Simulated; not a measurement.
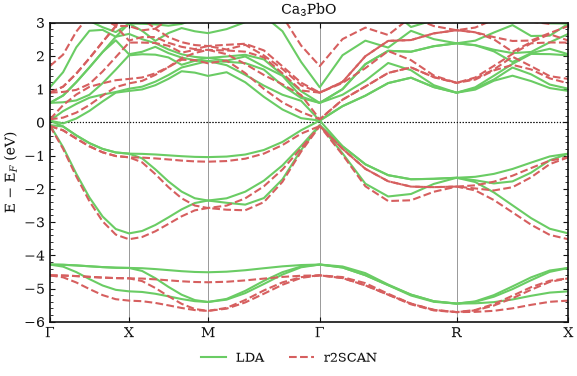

Band structures of cubic antiperovskite-type Ca$_{3}$PbO, space group Pm-3m (No. 221), 5 atoms in the cell (cubic a = 4.847 Å), by two methods on the same cell. Each is counted from its own Fermi level.

### How do the methods compare?

LDA gives a metal and r2SCAN gives a gap of 0.20 eV along the path. Over the top 3 filled bands the two differ by 0.15 eV on average.

Settings. LDA: all-electron LAPW, no spin polarisation, no spin-orbit coupling, 6×6×6 k mesh, Fermi-Dirac smearing of 0.05 eV. r2SCAN: all-electron LAPW, no spin polarisation, no spin-orbit coupling, 6×6×6 k mesh, Fermi-Dirac smearing of 0.05 eV.

The cell is at −0 GPa in r2SCAN and −4 GPa in LDA. Spin-orbit coupling is left out, which matters for Pb. LDA: the bands touch or lie closer than the smearing at an even electron count, and semilocal functionals can close small gaps, so the real material need not be a metal.

Wall-clock times with 5 atoms in the input: LDA band structure, 50 s; r2SCAN band structure, 66 s. They ran on 4 threads of Intel Xeon at 2.5 GHz (Skylake/Cascade Lake). Each time covers all that its run computed. The hosts were shared, so the times are rough. The program was a development build.
